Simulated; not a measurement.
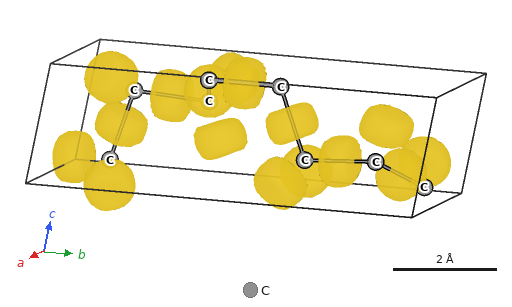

C. Isosurface of the electron localisation function at 0.7 (yellow), seen slightly off an axis. Only the valence region is drawn (cores and ρ < 0.01 e/Å³ removed). Sticks mark near contacts.

Space group P2₁; a point of a scan over the structure, not its minimum; not relaxed (largest force 0.6 eV/Å); PAW files of the earlier set (soft_1).

These are results of an electronic-structure code, DFT LDA, scalar-relativistic, plane waves, PAW, not measurements.

Core electrons are frozen (PAW), and the valence fields are smoothed inside the atomic spheres.

```xyz
8
Lattice="1.2448 -2.1561 0.0000 0.0000 0.0000 8.2143 -2.4896 0.0000 0.0000" Properties=species:S:1:pos:R:3 pbc="T T T"
C    -0.0285   -0.0855    0.7634
C    -1.2163   -2.0706    4.8706
C    -1.2163   -2.0706    3.3437
C    -0.0285   -0.0855    7.4508
C    -1.2684   -0.7895    1.2776
C     0.0236   -1.3665    5.3848
C    -1.2212   -0.6479    2.8295
C    -0.0236   -1.5082    6.9366
```

Where are the electrons localised?

At this value the surface marks out 16 regions between bonded C–C atoms (shared pairs), counted in one cell of 8 atoms. Any copies at cell faces, edges or corners count once.

Values along some short contacts:
C–C (1.51 Å): the ELF peaks at about 0.95 between the atoms; a covalent bond. C–C (1.56 Å): the ELF peaks at about 0.95 between the atoms; a covalent bond.

Does the calculation make it a metal, or give it a gap?

It is gapped, with a Kohn–Sham gap of 4.6 eV at the computed k-points, an upper bound to the gap of this method.

Timing: the LDA single point behind this (8 atoms in its input) needed 45 s of wall time on 2 threads of Arm Neoverse N1, with a peak memory of 0.54 GiB. Command: `dft run input.yaml --threads 2 --pin off --max-ram 4096MiB --backend cpu --events-out ev --progress --plain --runs-dir out`. The host was shared, and the program was a development build.
